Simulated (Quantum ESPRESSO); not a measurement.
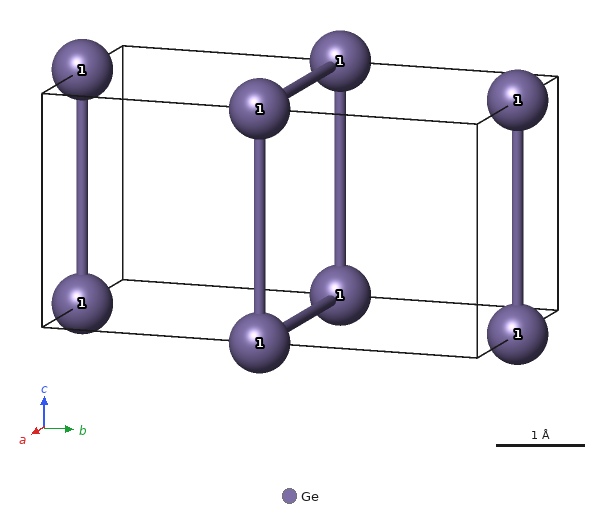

The input geometry (ball-and-stick view of the cell 2 times as large as that of the calculation, set on its symmetry axes, seen slightly off an axis; atoms are numbered from 1 in the order of the input). An atom can appear more than once, as a periodic image.

# Single-point calculation, with input and output: Ge

System: Ge (Cmmm, 1 atom in the cell).
Method: Kohn-Sham DFT of a periodic cell, r2SCAN, SG15 PBE 1.2, no spin polarisation (Quantum ESPRESSO 7.5).

The structure derives from a Materials Project entry. The volume is scaled by 1.04.

What the program printed
```
This program is part of the open-source Quantum ESPRESSO suite
     for quantum simulation of materials; please cite
         "P. Giannozzi et al., J. Phys.:Condens. Matter 21 395502 (2009);
         "P. Giannozzi et al., J. Phys.:Condens. Matter 29 465901 (2017);
         "P. Giannozzi et al., J. Chem. Phys. 152 154105 (2020);
          URL
     in publications or presentations arising from this work. More details at

     IMPORTANT: XC functional enforced from input :
     Exchange-correlation= R2SCAN
                           (   0   0   0   0   0 497 498)
     Any further DFT definition will be discarded
     Please, verify this is what you really want

     K-points division:     npool     =       2
     Subspace diagonalization in iterative solution of the eigenvalue problem:
     a serial algorithm will be used

     G-vector sticks info
     --------------------
     sticks:   dense  smooth     PW     G-vecs:    dense   smooth      PW
     Sum         593     593    199                10863    10863    2053

     Using Slab Decomposition

     bravais-lattice index     =            0
     lattice parameter (alat)  =       5.6520  a.u.
     unit-cell volume          =     137.6073 (a.u.)^3
     number of atoms/cell      =            1
     number of atomic types    =            1
     number of electrons       =        14.00
     number of Kohn-Sham states=           13
     kinetic-energy cutoff     =      70.0000  Ry
     charge density cutoff     =     280.0000  Ry
     scf convergence threshold =      1.0E-08
     mixing beta               =       0.5000
     number of iterations used =            8  plain     mixing
     Exchange-correlation= R2SCAN
                           (   0   0   0   0   0 497 498)

     celldm(1)=   5.652012  celldm(2)=   0.000000  celldm(3)=   0.000000
     celldm(4)=   0.000000  celldm(5)=   0.000000  celldm(6)=   0.000000

     crystal axes: (cart. coord. in units of alat)
               a(1) = (   0.473278  -0.880913   0.000000 )
               a(2) = (   0.473278   0.880913   0.000000 )
               a(3) = (   0.000000   0.000000   0.914014 )

     reciprocal axes: (cart. coord. in units 2 pi/alat)
               b(1) = (  1.056462 -0.567593  0.000000 )
               b(2) = (  1.056462  0.567593 -0.000000 )
               b(3) = ( -0.000000  0.000000  1.094076 )

     PseudoPot. # 1 for Ge read from file:
     Ge_ONCV_PBE-1.2.upf
     Pseudo is Norm-conserving, Zval = 14.0
     Generated using ONCVPSP code by D. R. Hamann
     Using radial grid of  602 points,  6 beta functions with:
                l(1) =   0
                l(2) =   0
                l(3) =   1
                l(4) =   1
                l(5) =   2
                l(6) =   2

     atomic species   valence    mass     pseudopotential
     Ge               14.00    72.63000     Ge( 1.00)

     No symmetry found

   Cartesian axes

     site n.     atom                  positions (alat units)
         1        Ge     tau(   1) = (   0.4732780   0.0000000   0.0000000  )

     number of k points=   325  Fermi-Dirac smearing, width (Ry)=  0.0037

     Number of k-points >= 100: set verbosity='high' to print them.

     Dense  grid:    10863 G-vectors     FFT dimensions: (  32,  32,  32)

     WARNING: libxc functional with ID  497 depends
      on external parameters: check the user_guide of
      QE if you need to modify them or to check their
      default values.

     WARNING: libxc functional with ID  498 depends
      on external parameters: check the user_guide of
      QE if you need to modify them or to check their
      default values.

     Initial potential from superposition of free atoms

     starting charge      13.9462, renormalised to      14.0000
     Starting wfcs are random

     Self-consistent Calculation

     iteration #  1     ecut=    70.00 Ry     beta= 0.50
     Davidson diagonalization with overlap
     ethr =  1.00E-02,  avg # of iterations =  8.7

     total energy              =    -140.51982604 Ry
     estimated scf accuracy    <      48.61591162 Ry

     iteration #  2     ecut=    70.00 Ry     beta= 0.50
     Davidson diagonalization with overlap
     ethr =  1.00E-02,  avg # of iterations =  1.0

     total energy              =    -140.63761597 Ry
     estimated scf accuracy    <      14.42239464 Ry

     iteration #  3     ecut=    70.00 Ry     beta= 0.50
     Davidson diagonalization with overlap
     ethr =  1.00E-02,  avg # of iterations =  1.0

     total energy              =    -140.64452117 Ry
     estimated scf accuracy    <       0.08369531 Ry

     iteration #  4     ecut=    70.00 Ry     beta= 0.50
     Davidson diagonalization with overlap
     ethr =  5.98E-04,  avg # of iterations =  1.0

     total energy              =    -140.64488338 Ry
     estimated scf accuracy    <       0.00168057 Ry

     iteration #  5     ecut=    70.00 Ry     beta= 0.50
     Davidson diagonalization with overlap
     ethr =  1.20E-05,  avg # of iterations =  4.4

     total energy              =    -140.64498309 Ry
     estimated scf accuracy    <       0.00004193 Ry

     iteration #  6     ecut=    70.00 Ry     beta= 0.50
     Davidson diagonalization with overlap
     ethr =  3.00E-07,  avg # of iterations =  2.5

     total energy              =    -140.64498851 Ry
     estimated scf accuracy    <       0.00001477 Ry

     iteration #  7     ecut=    70.00 Ry     beta= 0.50
     Davidson diagonalization with overlap
     ethr =  1.05E-07,  avg # of iterations =  1.0

     total energy              =    -140.64498863 Ry
     estimated scf accuracy    <       0.00000007 Ry

     iteration #  8     ecut=    70.00 Ry     beta= 0.50
     Davidson diagonalization with overlap
     ethr =  5.07E-10,  avg # of iterations =  2.6

     total energy              =    -140.64498865 Ry
     estimated scf accuracy    <       0.00000038 Ry

     iteration #  9     ecut=    70.00 Ry     beta= 0.50
     Davidson diagonalization with overlap
     ethr =  5.07E-10,  avg # of iterations =  1.0

     total energy              =    -140.64498865 Ry
     estimated scf accuracy    <       0.00000002 Ry

     iteration # 10     ecut=    70.00 Ry     beta= 0.50
     Davidson diagonalization with overlap
     ethr =  1.32E-10,  avg # of iterations =  1.0

     End of self-consistent calculation

     Number of k-points >= 100: set verbosity='high' to print the bands.

     the Fermi energy is    12.3321 ev

!    total energy              =    -140.64498865 Ry
     estimated scf accuracy    <          4.0E-10 Ry
     smearing contrib. (-TS)   =      -0.00040413 Ry
     internal energy E=F+TS    =    -140.64458452 Ry

     The total energy is F=E-TS. E is the sum of the following terms:
     one-electron contribution =     -47.15884256 Ry
     hartree contribution      =      31.54657387 Ry
     xc contribution           =     -16.48780744 Ry
     ewald contribution        =    -108.54450839 Ry

     convergence has been achieved in  10 iterations

     Computing stress (Cartesian axis) and pressure

          total   stress  (Ry/bohr**3)                   (kbar)     P=      -64.19
  -0.00049657  -0.00000000   0.00000000          -73.05       -0.00        0.00
  -0.00000000  -0.00037926   0.00000000           -0.00      -55.79        0.00
   0.00000000   0.00000000  -0.00043329            0.00        0.00      -63.74

=------------------------------------------------------------------------------=
   JOB DONE.
=------------------------------------------------------------------------------=
```

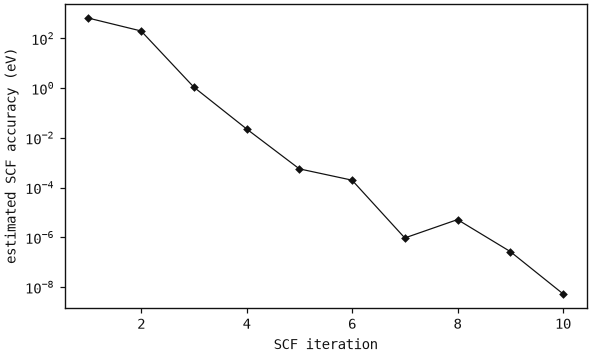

Convergence of the self-consistent field: estimated SCF accuracy against the iteration. The field takes 10 iterations in all.

This output came from the following input.

Input
```
&CONTROL
  calculation = 'scf'
  prefix = 'pwscf'
  outdir = './tmp'
  pseudo_dir = './pseudo'
  tstress = .true.
  disk_io = 'nowf'
/
&SYSTEM
  ibrav = 0
  nat = 1
  ntyp = 1
  ecutwfc = 70
  nbnd = 13
  input_dft = 'r2scan'
  occupations = 'smearing'
  smearing = 'fd'
  degauss = 0.00367493
  nosym = .true.
  nr1 = 32
  nr2 = 32
  nr3 = 32
/
&ELECTRONS
  conv_thr = 1d-08
  electron_maxstep = 120
  mixing_beta = 0.5
/
ATOMIC_SPECIES
Ge    72.6300 Ge_ONCV_PBE-1.2.upf
CELL_PARAMETERS angstrom
   1.4155346479   -2.6347372402    0.0000000000
   1.4155346479    2.6347372402    0.0000000000
   0.0000000000    0.0000000000    2.7337381113
ATOMIC_POSITIONS crystal
Ge     0.5000000000    0.5000000000    0.0000000000
K_POINTS automatic
9 9 8 0 0 0
```

Run as:
```bash
OMP_NUM_THREADS=1 mpirun -n 2 pw.x -nk 2 -in pw.in > pw.out
```

Summary

| quantity | value |
| --- | --- |
| outcome | converged |
| space group (tolerance 0.01 Å) | Cmmm (65) |
| electrons treated | 14 |
| free energy | −1913.5726 eV |
| Fermi energy | 12.332 eV |
| gap on the k-point mesh | none (metallic) |
| pressure | −6.42 GPa |
| hardware | 2 threads of Intel Xeon (Sapphire Rapids), 128 GiB of memory available, shared host |
| wall time | 2 min (CPU time 3.9 min) |
| peak memory | 0.2 GiB |

Further notes kept with the run: potentials made for another functional. Points of doubt noted for this run: potentials made for another functional. The cell is under a tension of 6.4 GPa at this level, so it is not at its volume of zero pressure.
